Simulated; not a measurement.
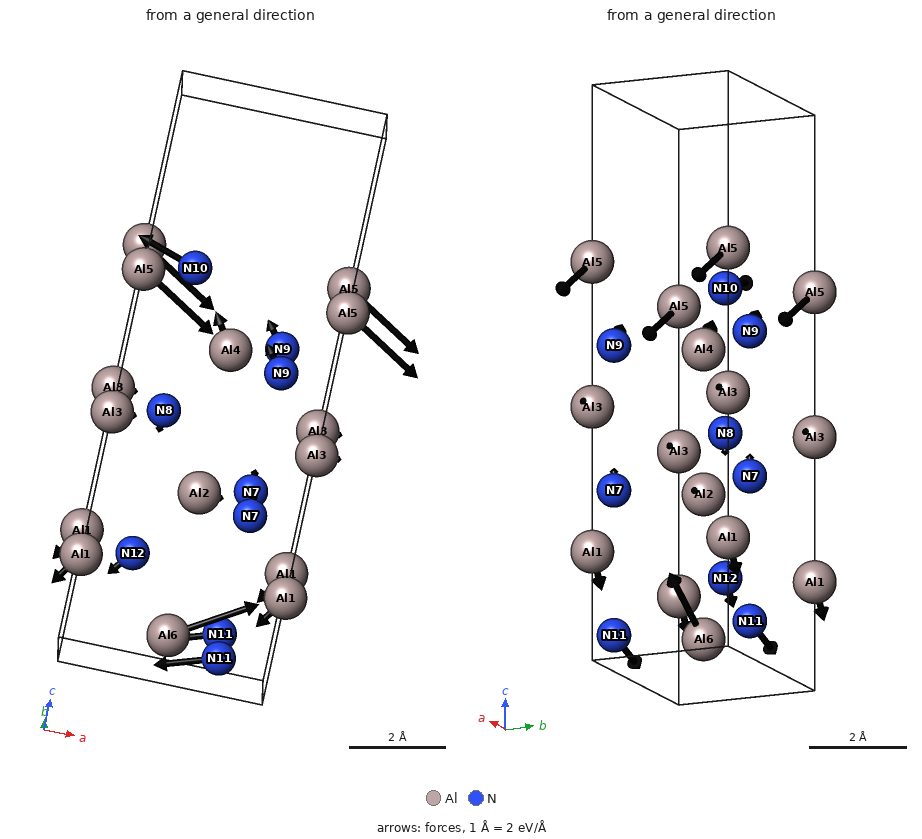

The image is a spheres-only drawing of a crystal, viewed from two general directions. The lines enclose the simulation cell; boundary atoms appear with their images. The arrows are the computed forces on the atoms.

System: AlN. The numbers come from DFT r2SCAN, scalar-relativistic, plane waves, PAW, using plane-wave cutoff 500 eV, k-grid 5×7×3, Gaussian smearing of 0.05 eV, no spin polarisation.

**Has this structure been optimised to equilibrium?**

No. The atoms still feel forces of up to about 3.2 eV/Å, far above a usual threshold of 0.01 to 0.03 eV/Å.

**Identify the atom with the maximum force.**

Al5 and Al6, about 3.2 eV/Å.

The cell started as a structure listed in the Materials Project. The crystal was then opened or pressed together across a cut. It went into a calculation with the program.

Time and hardware: the r2SCAN single point behind this (12 atoms in its input) took 16 s on 2 threads of Intel Xeon Platinum 8259CL (Skylake/Cascade Lake), with a peak memory of 0.7 GiB. The host was shared, so the time is rough. The program was a development build.
